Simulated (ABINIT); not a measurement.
**Positron calculation, with input and output: YSn3 (part 2 of 2)**

The same run, continued: YSn3 (4 atoms in the cell); Kohn-Sham DFT of a periodic cell, LDA-Teter, JTH PAW LDA v2.0, no spin polarisation (ABINIT 10.8.3); cutoff 435.38 eV, 4×4×4 k-mesh, Gaussian smearing of 0.136 eV. The structure derives from a Materials Project entry.

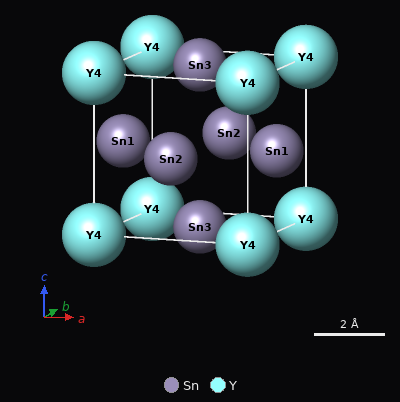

*The structure as given in the input (spheres-only view of the cell of the calculation, seen slightly off an axis; atoms are numbered from 1 in the order of the input).*

The program's output, continued
```
 cartesian forces (eV/Angstrom) at end:
    1     -0.00000000000000    -0.00000000000000    -0.00000000000000
    2     -0.00000000000000    -0.00000000000000    -0.00000000000000
    3     -0.00000000000000    -0.00000000000000    -0.00000000000000
    4     -0.00000000000000    -0.00000000000000    -0.00000000000000
 frms,max,avg= 0.0000000E+00 0.0000000E+00   0.000E+00  0.000E+00  0.000E+00 e/A
 length scales=  1.000000000000  1.000000000000  1.000000000000 bohr
              =  0.529177210544  0.529177210544  0.529177210544 angstroms
 Fermi (or HOMO) energy (hartree) =   0.28883   Average Vxc (hartree)=  -0.39395
 Eigenvalues (hartree) for nkpt=  10  k points:
 kpt#   1, nband= 32, wtk=  0.01563, kpt=  0.0000  0.0000  0.0000 (reduced coord)
  -1.29963   -0.56594   -0.56594   -0.56594   -0.50146   -0.50146   -0.50146   -0.50129
  -0.49673   -0.49673   -0.49516   -0.49516   -0.49516   -0.49511   -0.49511   -0.49157
  -0.49157   -0.49157   -0.49094   -0.11094    0.09066    0.09066    0.17650    0.17650
   0.17650    0.33462    0.33462    0.33464    0.33771    0.35537    0.35538    0.35538
      occupation numbers for kpt#   1
   2.00000    2.00000    2.00000    2.00000    2.00000    2.00000    2.00000    2.00000
   2.00000    2.00000    2.00000    2.00000    2.00000    2.00000    2.00000    2.00000
   2.00000    2.00000    2.00000    2.00000    2.00000    2.00000    2.00000    2.00000
   2.00000    0.00000    0.00000    0.00000    0.00000    0.00000    0.00000    0.00000
 prteigrs : prtvol=0 or 1, do not print more k-points.

--- !EnergyTerms
iteration_state     : {dtset: 1, }
comment             : Components of total free energy in Hartree
kinetic             :  4.61070690513994E+01
hartree             :  7.71315836143343E+01
xc                  : -2.84119235628884E+01
Ewald energy        : -1.82099571400740E+02
psp_core            :  6.72976260125893E+00
local_psp           : -2.25679116041740E+02
PAW spherical_terms :  5.76870286605015E+01
internal            : -2.48535167077875E+02
'-kT*entropy'       : -9.32889607567332E-04
total_energy        : -2.48536099967483E+02
total_energy_eV     : -6.76301181228491E+03
...

--- !EnergyTermsDC
iteration_state     : {dtset: 1, }
comment             : '"Double-counting" decomposition of free energy'
band_energy         : -1.89685358621991E+01
Ewald energy        : -1.82099571400740E+02
psp_core            :  6.72976260125893E+00
xc_dc               : -8.41869359042851E+01
PAW spherical_terms :  2.99901119866890E+01
internal            : -2.48535168579277E+02
'-kT*entropy'       : -9.32889607567332E-04
total_energy_dc     : -2.48536101468884E+02
total_energy_dc_eV  : -6.76301185314014E+03
...

--- !EnergyTermsWithPAWCore
iteration_state     : {dtset: 1, }
comment             : 'Components of total free energy, including PAW core contributions'
Total energy        : -2.18976232414873E+04
Total energy DC     : -2.18976232429887E+04
Total energy (eV)   : -5.95864683893082E+05
Total energy DC (eV): -5.95864683933937E+05
...

 Cartesian components of stress tensor (hartree/bohr^3)
  sigma(1 1)=  1.45359466E-04  sigma(3 2)=  0.00000000E+00
  sigma(2 2)=  1.45359466E-04  sigma(3 1)=  0.00000000E+00
  sigma(3 3)=  1.45359466E-04  sigma(2 1)=  0.00000000E+00

-Cartesian components of stress tensor (GPa)         [Pressure= -4.2766E+00 GPa]
- sigma(1 1)=  4.27662313E+00  sigma(3 2)=  0.00000000E+00
- sigma(2 2)=  4.27662313E+00  sigma(3 1)=  0.00000000E+00
- sigma(3 3)=  4.27662313E+00  sigma(2 1)=  0.00000000E+00

================================================================================
== DATASET  2 ==================================================================

--- !DatasetInfo
iteration_state: {dtset: 2, }
dimensions: {natom: 4, nkpt: 1, mband: 1, nsppol: 1, nspinor: 1, nspden: 1, mpw: 1052, }
cutoff_energies: {ecut:  16.0, pawecutdg:  32.0, }
electrons: {nelect:   1.00000000E+00, charge:   0.00000000E+00, occopt:   2.00000000E+00, tsmear:   1.00000000E-02, }
meta: {optdriver: 0, ionmov: 0, optcell: 0, iscf: 17, paral_kgb: 0, }
...

 mkfilename : getden/=0, take file _DEN from output of DATASET   1.

 Exchange-correlation functional for the present dataset will be:
  LDA: new Teter (4/93) with spin-polarized option - ixc=1
  S. Goedecker, M. Teter, J. Huetter, PRB 54, 1703 (1996)

 Real(R)+Recip(G) space primitive vectors, cartesian coordinates (Bohr,Bohr^-1):
 R(1)=  8.8823359  0.0000000  0.0000000  G(1)=  0.1125830  0.0000000  0.0000000
 R(2)=  0.0000000  8.8823359  0.0000000  G(2)=  0.0000000  0.1125830  0.0000000
 R(3)=  0.0000000  0.0000000  8.8823359  G(3)=  0.0000000  0.0000000  0.1125830
 Unit cell volume ucvol=  7.0077981E+02 bohr^3
 Angles (23,13,12)=  9.00000000E+01  9.00000000E+01  9.00000000E+01 degrees

 Coarse grid specifications (used for wave-functions):

 getcut: wavevector=  0.0000  0.0000  0.0000  ngfft=  32  32  32
         ecut(hartree)=     16.000   => boxcut(ratio)=   2.00077

 Fine grid specifications (used for densities):

 getcut: wavevector=  0.0000  0.0000  0.0000  ngfft=  48  48  48
         ecut(hartree)=     32.000   => boxcut(ratio)=   2.12214

--- Pseudopotential description ------------------------------------------------
- pspini: atom type   1  psp file is ./Sn.LDA_PW-JTH.xml
 Pseudopotential format is: paw10
 basis_size (lnmax)=  6 (lmn_size= 18), orbitals=   0   0   1   1   2   2
 Spheres core radius: rc_sph= 2.51086398
 Shapefunction is BESSEL type: shapef(r,l)=aa(1,l)*jl(q(1,l)*r)+aa(2,l)*jl(q(2,l)*r)
 Radius for shape functions =  1.40702157
 Compensation charge density is not taken into account in XC energy/potential

- pspini: atom type   2  psp file is ./Y.LDA_PW-JTH.xml
 Pseudopotential format is: paw10
 basis_size (lnmax)=  6 (lmn_size= 18), orbitals=   0   0   1   1   2   2
 Spheres core radius: rc_sph= 2.22006614
 Shapefunction is BESSEL type: shapef(r,l)=aa(1,l)*jl(q(1,l)*r)+aa(2,l)*jl(q(2,l)*r)
 Radius for shape functions =  1.86063522
 Compensation charge density is not taken into account in XC energy/potential

--------------------------------------------------------------------------------

================================================================================

--- !BeginCycle
iteration_state: {dtset: 2, }
solver: {iscf: 17, nstep: 80, nline: 10, wfoptalg: 10, }
tolerances: {toldfe: 1.00E-07, }
...

     iter   Etot(hartree)      deltaE(h)  residm     nres2
 ETOT  1  -248.79452831020    -2.488E+02 1.496E-01 1.648E-01
 ETOT  2  -248.99732273800    -2.028E-01 1.780E-04 2.349E-02
 ETOT  3  -248.99734331624    -2.058E-05 3.330E-09 8.313E-03
 ETOT  4  -248.99734342774    -1.115E-07 2.208E-13 4.545E-04
 ETOT  5  -248.99734331670     1.110E-07 5.296E-17 7.748E-05
 ETOT  6  -248.99734331670     5.684E-14 3.174E-22 1.738E-05
 ETOT  7  -248.99734331772    -1.017E-09 1.556E-20 6.368E-07

 At SCF step    7, etot is converged :
  for the second time, diff in etot=  1.017E-09 < toldfe=  1.000E-07

--- !ResultsGS
iteration_state: {dtset: 2, }
comment   : Summary of ground state results
lattice_vectors:
- [  8.8823359,   0.0000000,   0.0000000, ]
- [  0.0000000,   8.8823359,   0.0000000, ]
- [  0.0000000,   0.0000000,   8.8823359, ]
lattice_lengths: [   8.88234,    8.88234,    8.88234, ]
lattice_angles: [ 90.000,  90.000,  90.000, ] # degrees, (23, 13, 12)
lattice_volume:   7.0077981E+02
convergence: {deltae: -1.017E-09, res2:  6.368E-07, residm:  1.556E-20, diffor:  0.000E+00, }
etotal    :  -2.48997343E+02
entropy   :   0.00000000E+00
fermie    :  -4.61241848E-01
cartesian_stress_tensor: null
pressure_GPa: null
xred      :
- [  0.0000E+00,   5.0000E-01,   5.0000E-01, Sn]
- [  5.0000E-01,   0.0000E+00,   5.0000E-01, Sn]
- [  5.0000E-01,   5.0000E-01,   0.0000E+00, Sn]
- [  0.0000E+00,   0.0000E+00,   0.0000E+00,  Y]
cartesian_forces: null
force_length_stats: {min: null, max: null, mean: null, }
...

 Integrated electronic density in atomic spheres:
 ------------------------------------------------
 Atom  Sphere_radius  Integrated_density
    1        2.51086          0.04098329
    2        2.51086          0.04098329
    3        2.51086          0.04098329
    4        2.22007          0.01873119

--------------------------------------------------------------------------------
 Results for electron-positron annihilation:

2 computations of positron lifetime have been performed (with different enhancement factors).

########## Lifetime computation 1

 # Zero-positron density limit of Arponen and Pajanne provided by Boronski & Nieminen
   Ref.: Boronski and R.M. Nieminen, Phys. Rev. B 34, 3820 (1986)
 # Enhancement factor of Boronski & Nieminen
   Ref.: Boronski and R.M. Nieminen, Phys. Rev. B 34, 3820 (1986)

 Positron lifetime                         (ps)   =  1.93357805E+02
 Positron lifetime with IPM for core elec. (ps)   =  1.93274764E+02
 Annihilation rate                         (ns-1) =  5.17175918E+00
 Annihilation rate with IPM for core elec. (ns-1) =  5.17398122E+00

 Annihilation rate core/valence decomposition:
   Core    contribution to ann.rate          (ns-1) =  1.07575427E-01
   Valence contribution to ann.rate          (ns-1) =  5.06418375E+00
   Core    contribution to ann.rate with IPM (ns-1) =  8.99222622E-02
   Valence contribution to ann.rate with IPM (ns-1) =  5.08405895E+00

 Annihilation rate PAW decomposition:
   Plane-wave contribution to ann.rate          (ns-1) =  5.13022904E+00
   Plane-wave valence contribution to ann.rate  (ns-1) =  4.98808413E+00
   On-site core contribution to ann.rate        (ns-1) = -3.45694858E-02
   On-site valence contribution to ann.rate     (ns-1) =  7.60996211E-02
   Plane-wave contribution to ann.rate with IPM (ns-1) =  5.07488339E+00
   Plane-wave core contrb. to ann.rate with IPM (ns-1) =  6.49414320E-02

########## Lifetime computation 2

 # Zero-positron density limit of Arponen and Pajanne provided by Boronski & Nieminen
   Ref.: Boronski and R.M. Nieminen, Phys. Rev. B 34, 3820 (1986)
 # Enhancement factor of Boronski & Nieminen IN THE RPA LIMIT
   Ref.: Boronski and R.M. Nieminen, Phys. Rev. B 34, 3820 (1986)

 Positron lifetime                         (ps)   =  1.83764432E+02
 Positron lifetime with IPM for core elec. (ps)   =  1.83687703E+02
 Annihilation rate                         (ns-1) =  5.44174947E+00
 Annihilation rate with IPM for core elec. (ns-1) =  5.44402255E+00

 Annihilation rate core/valence decomposition:
   Core    contribution to ann.rate          (ns-1) =  1.07728248E-01
   Valence contribution to ann.rate          (ns-1) =  5.33402122E+00
   Core    contribution to ann.rate with IPM (ns-1) =  8.99222622E-02
   Valence contribution to ann.rate with IPM (ns-1) =  5.35410029E+00

 Annihilation rate PAW decomposition:
   Plane-wave contribution to ann.rate          (ns-1) =  5.40044737E+00
   Plane-wave valence contribution to ann.rate  (ns-1) =  5.25803192E+00
   On-site core contribution to ann.rate        (ns-1) = -3.46872051E-02
   On-site valence contribution to ann.rate     (ns-1) =  7.59893083E-02
   Plane-wave contribution to ann.rate with IPM (ns-1) =  5.34522495E+00
   Plane-wave core contrb. to ann.rate with IPM (ns-1) =  6.49414320E-02

      (*) IPM=Independent particle Model

================================================================================

 ----iterations are completed or convergence reached----

 Mean square residual over all n,k,spin=   15.561E-21; max=  15.561E-21
 reduced coordinates (array xred) for    4 atoms
       0.000000000000      0.500000000000      0.500000000000
       0.500000000000      0.000000000000      0.500000000000
       0.500000000000      0.500000000000      0.000000000000
       0.000000000000      0.000000000000      0.000000000000
 rms dE/dt=  0.0000E+00; max dE/dt=  0.0000E+00; dE/dt below (all hartree)
    1       0.000000000000      0.000000000000      0.000000000000
    2       0.000000000000      0.000000000000      0.000000000000
    3       0.000000000000      0.000000000000      0.000000000000
    4       0.000000000000      0.000000000000      0.000000000000

 cartesian coordinates (angstrom) at end:
    1      0.00000000000000     2.35016487339749     2.35016487339749
    2      2.35016487339749     0.00000000000000     2.35016487339749
    3      2.35016487339749     2.35016487339749     0.00000000000000
    4      0.00000000000000     0.00000000000000     0.00000000000000
 length scales=  1.000000000000  1.000000000000  1.000000000000 bohr
              =  0.529177210544  0.529177210544  0.529177210544 angstroms
 Fermi (or HOMO) energy (hartree) =  -0.46124   Average Vxc (hartree)=  -0.33240
 Eigenvalues (hartree) for nkpt=   1  k points:
 kpt#   1, nband=  1, wtk=  1.00000, kpt=  0.0000  0.0000  0.0000 (reduced coord)
  -0.46124

--- !EnergyTerms
iteration_state     : {dtset: 2, }
comment             : Components of total free energy in Hartree
kinetic             :  8.19462293068048E-02
local_psp           : -7.59633645395161E-01
PAW spherical_terms :  2.89968054698408E-02
positronic          : -6.48690610618505E-01
electronic          : -2.48536101468884E+02
electron_positron_interaction:  1.87786687497695E-01
total_energy        : -2.48997005392005E+02
total_energy_eV     : -6.77555368781447E+03
...

--- !EnergyTermsDC
iteration_state     : {dtset: 2, }
comment             : '"Double-counting" decomposition of free energy'
band_energy         : -4.61241848087625E-01
PAW spherical_terms :  0.00000000000000E+00
electron_positron_dc: -1.87786688246567E-01
positronic          : -6.49028536334188E-01
electronic          : -2.48536101468884E+02
electron_positron_interaction:  1.87786687497695E-01
total_energy_dc     : -2.48997343317721E+02
total_energy_dc_eV  : -6.77556288324164E+03
...

== END DATASET(S) ==============================================================
================================================================================

 -outvars: echo values of variables after computation  --------
            acell      1.0000000000E+00  1.0000000000E+00  1.0000000000E+00 Bohr
           etotal1    -2.4853610147E+02
           etotal2    -2.4899734332E+02
            fcart1    -0.0000000000E+00 -0.0000000000E+00 -0.0000000000E+00
                      -0.0000000000E+00 -0.0000000000E+00 -0.0000000000E+00
                      -0.0000000000E+00 -0.0000000000E+00 -0.0000000000E+00
                      -0.0000000000E+00 -0.0000000000E+00 -0.0000000000E+00
            fcart2     9.9999999999E+99  9.9999999999E+99  9.9999999999E+99
                       9.9999999999E+99  9.9999999999E+99  9.9999999999E+99
                       9.9999999999E+99  9.9999999999E+99  9.9999999999E+99
                       9.9999999999E+99  9.9999999999E+99  9.9999999999E+99
            rprim      8.8823359229E+00  0.0000000000E+00  0.0000000000E+00
                       0.0000000000E+00  8.8823359229E+00  0.0000000000E+00
                       0.0000000000E+00  0.0000000000E+00  8.8823359229E+00
           strten1     1.4535946574E-04  1.4535946574E-04  1.4535946574E-04
                       0.0000000000E+00  0.0000000000E+00  0.0000000000E+00
           strten2     9.9999999999E+99  9.9999999999E+99  9.9999999999E+99
                       9.9999999999E+99  9.9999999999E+99  9.9999999999E+99
           xangst      0.0000000000E+00  2.3501648734E+00  2.3501648734E+00
                       2.3501648734E+00  0.0000000000E+00  2.3501648734E+00
                       2.3501648734E+00  2.3501648734E+00  0.0000000000E+00
                       0.0000000000E+00  0.0000000000E+00  0.0000000000E+00
             xred      0.0000000000E+00  5.0000000000E-01  5.0000000000E-01
                       5.0000000000E-01  0.0000000000E+00  5.0000000000E-01
                       5.0000000000E-01  5.0000000000E-01  0.0000000000E+00
                       0.0000000000E+00  0.0000000000E+00  0.0000000000E+00
 Calculation completed.
```

This output came from the following input.

The input
```
ndtset 2

pp_dirpath "./"
pseudos "Sn.LDA_PW-JTH.xml, Y.LDA_PW-JTH.xml"

acell 3*1.0
rprim
     8.8823359229     0.0000000000     0.0000000000
     0.0000000000     8.8823359229     0.0000000000
     0.0000000000     0.0000000000     8.8823359229
ntypat 2
znucl 50 39
natom 4
typat 1 1 1 2
xred
            0.0            1/2            1/2
            1/2            0.0            1/2
            1/2            1/2            0.0
            0.0            0.0            0.0

ecut 16.0
pawecutdg 32.0

ixc 1

nstep 80

iomode 3
prteig 0
prtebands 0
prtwf 0

kptopt1 1
ngkpt1 4 4 4
nshiftk1 1
shiftk1 0.0 0.0 0.0
nband1 32
occopt1 7
tsmear1 0.00499791
tolvrs1 1.0e-10
prtden1 1

positron2 1
ixcpositron2 1
getden2 1
kptopt2 0
nkpt2 1
kpt2 0.0 0.0 0.0
nband2 1
occopt2 2
occ2 1.0
posocc2 1.0
toldfe2 1.0e-7
nline2 10
nnsclo2 2
optforces2 0
optstress2 0
prtden2 0
```

Launched with:
```bash
abinit run.abi > log 2>&1
```

Results in brief

| quantity | value |
| --- | --- |
| outcome | converged |
| space group (tolerance 0.01 Å) | Pm-3m (221) |
| electrons treated | 53 |
| free energy | −6763.0119 eV |
| positron lifetime (one of the program's estimates) | 183.8 ps |
| Fermi energy of the self-consistent step | 7.860 eV |
| gap on the k-point mesh | none (metallic) |
| pressure | −4.28 GPa |
| largest force (length of the vector) | under 0.001 eV/Å |
| hardware | 1 thread of Arm Neoverse N1, 24 GiB of memory available, shared host |
| wall time | 39 s |
| peak memory | 0.1 GiB |

Notes

Points of doubt noted for this run: cutoff too low for stress; PAW basis incomplete for positron.
